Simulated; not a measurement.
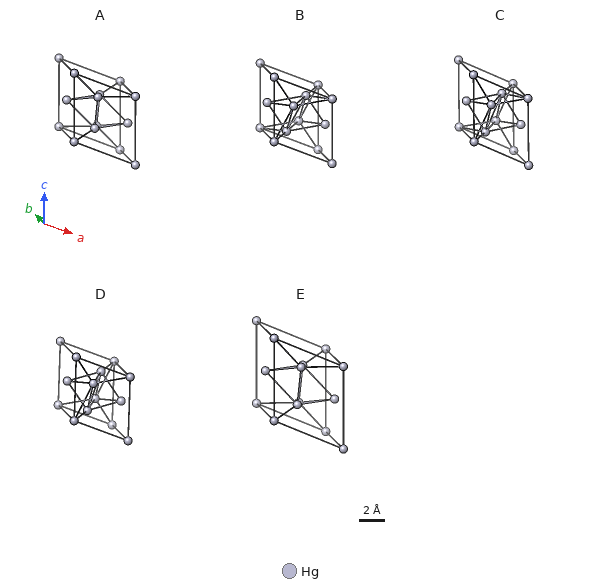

5 geometries from one relaxation of solid Hg (set up in P2_1/c), in shuffled order. The picture is a ball-and-stick view of the cell of the calculation, seen slightly off an axis.

Computed with an electronic-structure code, DFT PBEsol, scalar-relativistic, plane waves, PAW. Set-up: plane-wave cutoff 420 eV; k-point mesh 6 × 4 × 6; occupations gaussian; smearing width 0.02 eV; no spin polarisation; cell and atoms relaxed; force threshold 0.005 eV/Å; at most 80 steps.

Q: Put them in the order of the run, from the start to the converged end.

A: E, A, D, C, B. They are steps 0, 4, 8, 13, 25, at +284 meV per atom, +103 meV per atom, +53.8 meV per atom, +17.4 meV per atom relative to the last. The largest moves relative to the cell, 0.95 Å, are those of Hg atoms. The drawn cell changes as follows: a 6.316 → 5.226 Å (−17.3 %), b 6.865 → 5.492 Å (−20.0 %), c 6.858 → 5.366 Å (−21.8 %), β 114.4° → 112.8°; the volume changes by −47.6 %. Some distances before and after: Hg–Hg 5.441 → 3.242 Å, Hg–Hg 5.078 → 3.189 Å, Hg–Hg 4.544 → 2.940 Å, Hg–Hg 4.901 → 3.318 Å. The space group (tolerance 0.01 Å) goes from P2_1/c (No. 14) to C2/m (No. 12). The energy falls by 284 meV per atom in 20 accepted moves (25 points after the start). The largest force component goes from 0.08 to 0.0013 eV/Å. The pressure goes from −1.77 to 0.01 GPa. The line search rejected the trial steps at points 10, 15, 21 of the run, counted from 0. At 2 points the geometry stayed and the basis and grid were re-selected for the new cell (energy shift of 1.6 meV per atom at most each time).

Time and hardware: the PBEsol cell relaxation behind this (6 atoms in its input) took 26 min of wall time on one thread of Arm Neoverse V1, with a peak memory of 1 GiB. Launch command: `dft run input.yaml --threads 1 --pin off --max-ram 2560MiB --backend cpu --events-out ev --progress --plain --runs-dir out`. The host was shared, so the time is rough. The program was a development build.
